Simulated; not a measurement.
TiSeS: several calculations on one system

### Relaxation

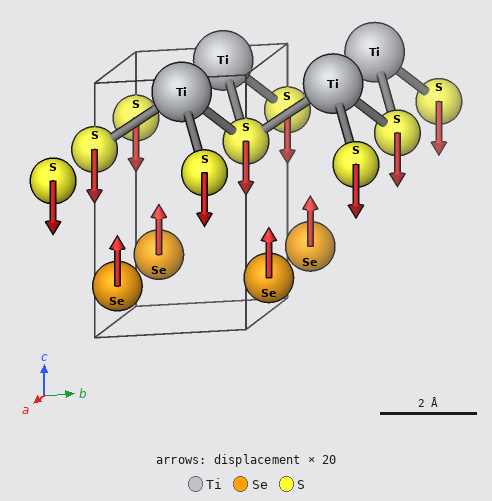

This is a relaxation of solid TiSeS (set up in P3m1). The starting structure is drawn; red arrows show the displacements (the part carried along by the change of the cell is left out), 20 times their true length.

Style: ball-and-stick. Shown: the cell of the calculation, repeated 2 × 2 × 1 with one cell outlined, from a free direction.

Case: relaxed at 8 GPa.

The calculation used an electronic-structure code, DFT PBEsol, scalar-relativistic, plane waves, PAW.

Input
```yaml
crystal:
  lattice:
    - [3.273448822, 0.0, 0.0]
    - [-1.636724411, 2.8348898378, 0.0]
    - [0.0, 0.0, 5.442931016]
  atoms:
    - { symbol: Ti, position: [0.3333333333, 0.6666666667, 0.9855694027] }
    - { symbol: Se, position: [0.6666666667, 0.3333333333, 0.2746609317] }
    - { symbol: S, position: [0.0, 0.0, 0.7397706556] }
basis:
  ecutwfc: 420
kpoints:
  mp_grid: { grid: [15, 15, 8] }
hamiltonian:
  xc: pbesol
scf:
  occupations: { method: gaussian, width: 0.1 }
output:
  forces: true
  stress: true
  eigenvalues: true
relax:
  adjacent_minimum: "off"
  f_tol: 0.008
  max_steps: 50
  cell: { stress_tol: 0.08, p_target: 8.0 }
```

Describe the change and its energy.

Answer. The energy falls by 28.7 meV per atom in 5 accepted moves (6 points after the start). With the target pressure of 8 GPa, the enthalpy E + pV changes by −20.6 meV per atom. Largest force component: 1 eV/Å at the start, 0.0025 eV/Å at the end. Pressure: 13.59 GPa at the start and 8.00 GPa at the end. The SCF was repeated once at an unchanged geometry on a basis and grid sized afresh for the cell, which shifted the energy by less than 0.05 meV per atom at most. S3 moves most relative to the cell: 0.059 Å along −c. By element the largest moves are S 0.059 Å, Se 0.055 Å, Ti 0.004 Å. Cell: a = b 3.273 → 3.297 Å (+0.7 %), c 5.443 → 5.417 Å (−0.5 %). Volume +1.0 %. Some distances before and after: Ti1–S3 2.316 → 2.359 Å, Ti1–Se2 2.459 → 2.498 Å. The space group stays P3m1 (No. 156). The run took about 100 core-seconds on a shared host.

### Relaxation

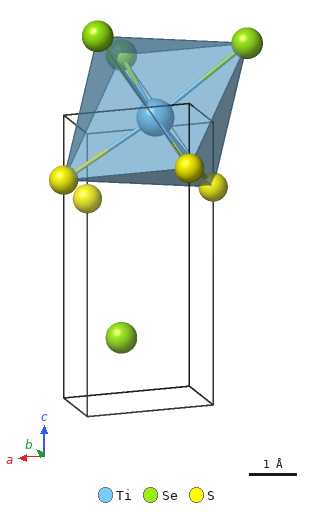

This is the input geometry for a relaxation of a crystal of TiSeS (set up in P3m1). A polyhedral model of the cell of the calculation, seen from a free direction.

The calculation used DFT PBEsol, scalar-relativistic, plane waves, PAW.

Input
```yaml
crystal:
  lattice:
    - [3.4882679803, 0.0, 0.0]
    - [-1.7441339901, 3.0209286861, 0.0]
    - [0.0, 0.0, 6.18189375]
  atoms:
    - { symbol: Ti, position: [0.33333333, 0.66666667, 0.9859768] }
    - { symbol: Se, position: [0.66666667, 0.33333333, 0.24321068] }
    - { symbol: S, position: [0.0, 0.0, 0.77081351] }
basis:
  ecutwfc: 420
kpoints:
  mp_grid: { grid: [15, 15, 8] }
hamiltonian:
  xc: pbesol
scf:
  occupations: { method: gaussian, width: 0.1 }
output:
  forces: true
  stress: true
  eigenvalues: true
relax:
  adjacent_minimum: "off"
  f_tol: 0.005
  max_steps: 80
  cell: { stress_tol: 0.05 }
```

Question: Predict the outcome.

Answer: The energy falls by 43.8 meV per cell of the calculation in 5 accepted moves (6 points after the start). Largest force component: 0.15 eV/Å at the start, 0.0016 eV/Å at the end. The pressure goes from −2.70 to 0.00 GPa. At 1 point the geometry stayed and the basis and grid were re-selected for the new cell (energy shift of 0.5 meV per cell of the calculation at most each time). The atom that moves furthest relative to the cell is Se2 (0.10 Å along +c). By element the largest moves are Se 0.10 Å, S 0.10 Å, Ti 0.01 Å. Cell: a = b 3.488 → 3.407 Å (−2.3 %), c 6.182 → 5.877 Å (−4.9 %). Volume −9.3 %. Among the contacts that change: Ti1–S3 2.414 → 2.388 Å, Ti1–Se2 2.566 → 2.549 Å. The space group stays P3m1 (No. 156). The run took roughly 2.6 core-minutes on a shared host.

After the run, drawn alike:

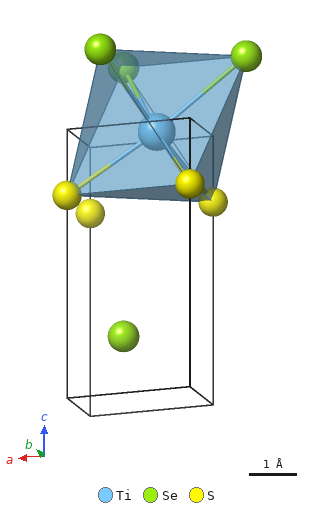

### A change

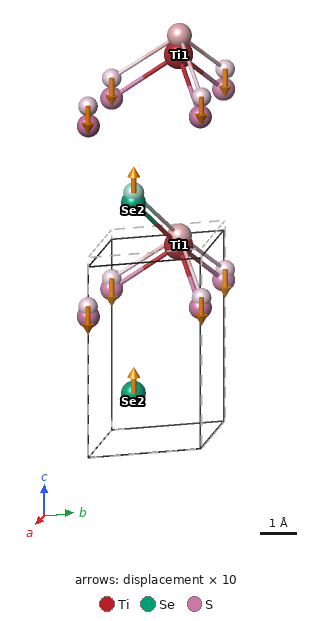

Crystalline TiSeS (set up in P3m1), drawn pale, and a changed version of it, drawn solid. The orange arrows show how the atoms are displaced (without the part that the change of the cell carries along), magnified 10 times. A ball-and-stick model of the cell of the calculation, repeated 1 × 1 × 2 with one cell outlined, seen from a free direction.

Theory: DFT PBEsol, scalar-relativistic, plane waves, PAW. Set-up: plane-wave cutoff 420 eV; k-point mesh 15 × 15 × 8; occupations gaussian; smearing width 0.1 eV; no spin polarisation.

What was done to the structure, and with what result?

Answer. The crystal is put under a hydrostatic pressure of 3 GPa. Cell and atoms are relaxed at that pressure. Cell: a = b 3.407 → 3.362 Å (−1.3 %), c 5.877 → 5.590 Å (−4.9 %). Volume −7.4 %. The atom that moves furthest relative to the cell is the S atom (0.082 Å along −c). Largest moves by element: S 0.082 Å, Se 0.078 Å, Ti 0.004 Å. Near-neighbour distances before and after: Se–Ti 2.549 → 2.526 Å, S–Ti 2.388 → 2.378 Å. The space group stays P3m1 (No. 156). Energy change: +11.8 meV per atom. Pressure: 0.0 GPa before, 3.0 GPa after.
